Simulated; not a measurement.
A series of calculations on SnS2 and related structures

### Relaxation

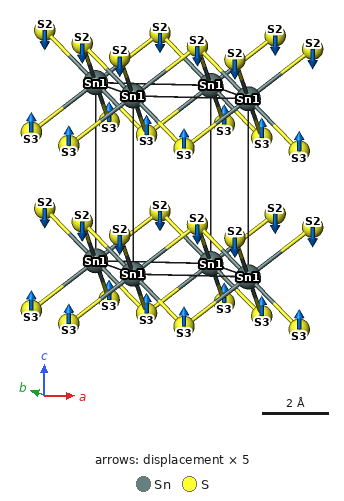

This is a relaxation of solid SnS$_{2}$ (set up in P-3m1). The starting structure is drawn; blue arrows show the displacements (the part carried along by the change of the cell is left out), 5 times their true length.

Style: ball-and-stick. Shown: the cell of the calculation, slightly off an axis.

Level of theory: DFT PBEsol, scalar-relativistic, plane waves, PAW. Set-up: plane-wave cutoff 420 eV; k-point mesh 12 × 12 × 6; occupations gaussian; smearing width 0.02 eV; no spin polarisation; cell and atoms relaxed; force threshold 0.005 eV/Å; at most 80 steps.

Question: What happened in the run?

Answer: The largest moves relative to the cell, 0.13 Å, are those of S2 and S3. S2 goes along −c. Sn stays in place. The volume changes by +13.6 %, with a = b 3.598 → 3.651 Å (+1.5 %), c 5.494 → 6.059 Å (+10.3 %). Among the contacts that change: Sn1–S2 2.533 → 2.572 Å. The space group stays P-3m1 (No. 164). Over 7 accepted moves (9 points after the start) the energy falls by 28.9 meV per atom. The largest force component goes from 0.35 to 0.00037 eV/Å. Pressure: 5.57 GPa at the start and 0.00 GPa at the end. The SCF was repeated twice at an unchanged geometry on a basis and grid sized afresh for the cell, which shifted the energy by 1.2 meV per atom at most.

Limits of the set-up: without a dispersion correction the spacing of layers or molecules that only dispersion holds together is unreliable.

### Relaxation

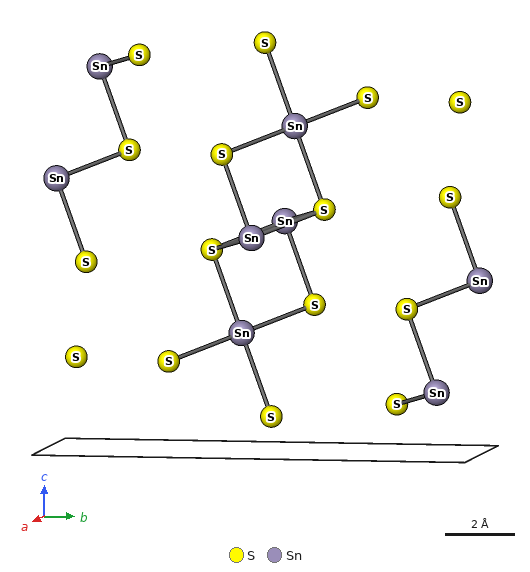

Starting structure of a slab of composition Sn$_{7}$S$_{16}$ (cut from the P-3m1 phase). Style: ball-and-stick. Shown: the cell of the calculation, outlined in the plane, without the vacuum (origin shifted), slightly off an axis.

Case: (2 0 1) slab, atoms relaxed. The slab is the (2 0 1) face of SnS2.

The calculation used DFT PBEsol, scalar-relativistic, plane waves, PAW.

Input file:
```yaml
crystal:
  lattice:
    - [3.6513143003, 0.0, 0.0]
    - [-1.8256571502, 12.5236202433, 0.0]
    - [0.0, 0.0, 25.9431561592]
  atoms:
    - { symbol: S, position: [0.5675593807, 0.1351187613, 0.2890935842] }
    - { symbol: S, position: [0.1983788434, 0.3967576868, 0.2981248179] }
    - { symbol: Sn, position: [0.7659382241, 0.5318764482, 0.3230936009] }
    - { symbol: S, position: [0.3334976047, 0.6669952095, 0.3480623839] }
    - { symbol: S, position: [0.9643170675, 0.928634135, 0.3570936176] }
    - { symbol: Sn, position: [0.5318764482, 0.0637528963, 0.3820624006] }
    - { symbol: S, position: [0.0994358288, 0.1988716576, 0.4070311836] }
    - { symbol: S, position: [0.7302552916, 0.4605105831, 0.4160624173] }
    - { symbol: Sn, position: [0.2978146722, 0.5956293445, 0.4410312003] }
    - { symbol: S, position: [0.8653740529, 0.7307481058, 0.4659999833] }
    - { symbol: S, position: [0.4961935156, 0.9923870313, 0.475031217] }
    - { symbol: Sn, position: [0.0637528963, 0.1275057926, 0.5] }
    - { symbol: S, position: [0.631312277, 0.2626245539, 0.524968783] }
    - { symbol: S, position: [0.2621317397, 0.5242634794, 0.5340000167] }
    - { symbol: Sn, position: [0.8296911204, 0.6593822408, 0.5589687997] }
    - { symbol: S, position: [0.397250501, 0.7945010021, 0.5839375827] }
    - { symbol: S, position: [0.0280699638, 0.0561399276, 0.5929688164] }
    - { symbol: Sn, position: [0.5956293445, 0.1912586889, 0.6179375994] }
    - { symbol: S, position: [0.1631887251, 0.3263774502, 0.6429063824] }
    - { symbol: S, position: [0.7940081879, 0.5880163757, 0.6519376161] }
    - { symbol: Sn, position: [0.3615675685, 0.7231351371, 0.6769063991] }
    - { symbol: S, position: [0.9291269492, 0.8582538984, 0.7018751821] }
    - { symbol: S, position: [0.5599464119, 0.1198928239, 0.7109064158] }
basis:
  ecutwfc: 420
kpoints:
  mp_grid: { grid: [7, 3, 1] }
hamiltonian:
  xc: pbesol
scf:
  occupations: { method: gaussian, width: 0.05 }
output:
  forces: true
  eigenvalues: true
  write_density: true
  write_potential: true
  elf: true
  volumetric_format: npy
relax:
  adjacent_minimum: "off"
  f_tol: 0.02
  max_steps: 60
efield:
  axis: 3
  dipole_correction: true
  ramp_width: 0.04
```

Launched with:
```bash
dft run input.yaml --threads 2 --pin off --max-ram 5120MiB --backend cpu --events-out ev --progress --plain --runs-dir out
```

> Where does the relaxation end?

Over 23 accepted moves (27 points after the start) the energy falls by 4.798 eV per cell of the calculation. Largest force component: 1.8 eV/Å at the start, 0.013 eV/Å at the end. The line search rejected the trial steps at points 17, 21, 22 of the run, counted from 0. 1 step only repeated the SCF at the same geometry. The largest moves, 1.70 Å, are those of S1 and S23. S23 goes at 80° to the normal (−c side). By element the largest moves are S 1.70 Å, Sn 0.22 Å. The cell doesn't change. Among the contacts that change: S19–S23 3.624 → 2.105 Å, S5–Sn6 2.572 → 2.706 Å, S2–Sn3 2.572 → 2.455 Å, S1–Sn6 2.572 → 2.465 Å. New near contacts form, among them: S19–S23 (3.62 → 2.10 Å), S1–S5 (3.62 → 2.10 Å). Among the angles between lasting bonds that change: S1–Sn6–S11 180.0° → 140.8°, S1–Sn6–S7 90.4° → 127.4°, S20–Sn21–S22 180.0° → 160.5°. Cost: 33 min on 2 threads of Intel(R) Xeon(R) 6975P-C (Granite Rapids) (shared host), peak memory 2.5 GiB.

After the run, drawn alike:

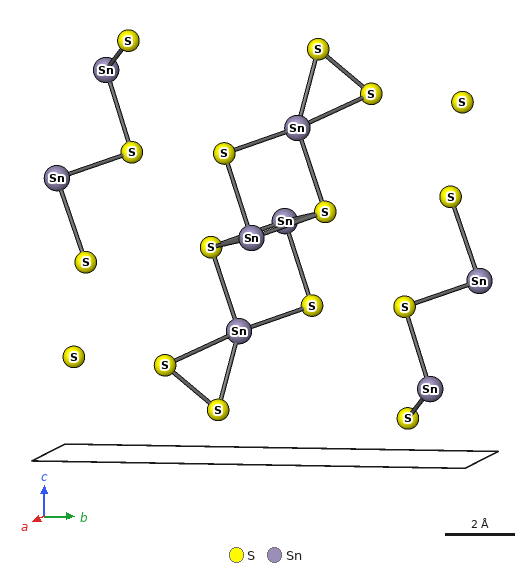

### A change

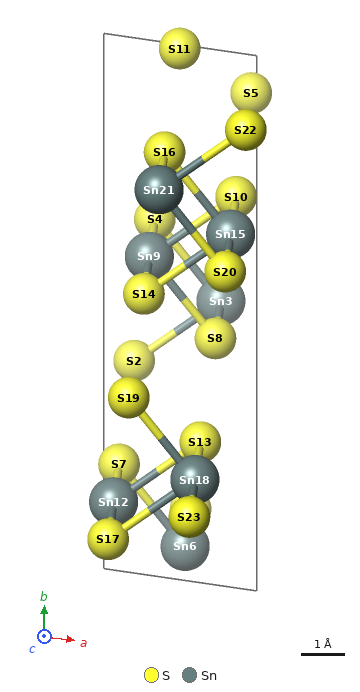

The starting point is a (2 0 1) slab of SnS2 as cut from the relaxed bulk. A ball-and-stick model of the cell of the calculation, outlined in the plane, without the vacuum, seen along the c axis.

Computed with DFT PBEsol, scalar-relativistic, plane waves, PAW. (plane-wave cutoff 420 eV; occupations gaussian; no spin polarisation) The k-mesh is chosen for each cell (12×12×6, 7×3×1). Smearing widths differ between the runs.

Change: The atoms of the slab are relaxed at the bulk's in-plane cell.

> What does the calculation give for the changed structure?

The slab isn't stoichiometric; relaxing it gains 0.842 J/m². The top spacing, between the S2 and Sn planes, goes from 0.76 to 0.92 Å (+20.6 %), the bottom one (S2 to Sn) from 0.76 to 0.92 Å (+20.7 %). The top plane rumples by 0.45 Å. The cell doesn't change. The largest moves relative to the structure's centre, 1.70 Å, are those of S1 and S23. S23 goes at 80° to the normal (−c side). Largest moves by element: S 1.70 Å, Sn 0.22 Å. Near-neighbour distances before and after: S–S 3.624 → 2.105 Å, S–Sn 2.572 → 2.454 to 2.706 Å. New contacts form: S19–S23 (3.62 → 2.10 Å), S1–S5 (3.62 → 2.10 Å).

The changed structure in the same view:

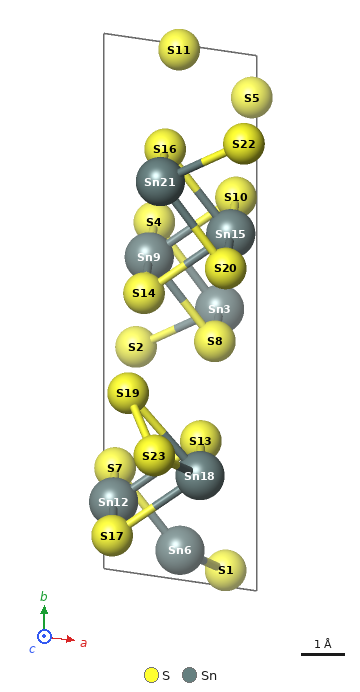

Limits of the set-up: without a dispersion correction the spacing of layers or molecules that only dispersion holds together is unreliable.
